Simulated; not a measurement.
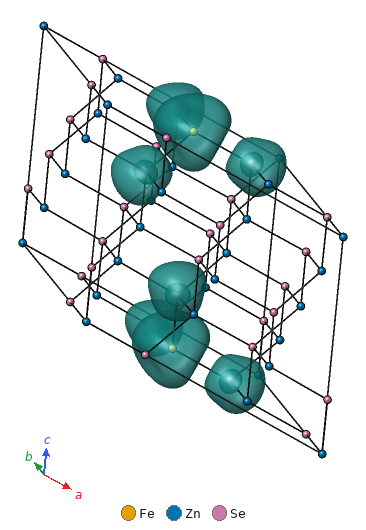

Figure 1: Zn15FeSe16 (cell charge +1, with a compensating background) (cell with a defect). Isosurfaces of the spin density at +0.015 (teal) and −0.015 e/Å³ (pink), seen slightly off an axis. Sticks mark near contacts.

Spin-polarised.

All numbers below come from an electronic-structure code, DFT PBE, scalar-relativistic, plane waves, PAW.

> Describe the spin distribution.

The largest spin moments sit on Fe: +3.5 μB in one cell of 32 atoms, with smaller moments on other sites: Se (up to +0.10 μB): a single local moment. The cell of the calculation (32 atoms) carries 5.0 μB of net spin moment.

The PBE relaxation behind this (32 atoms in its input) took 3.9 min on 4 threads of Arm Neoverse V2, with a peak memory of 4.3 GiB. The host was shared with other jobs. The program was a development build.
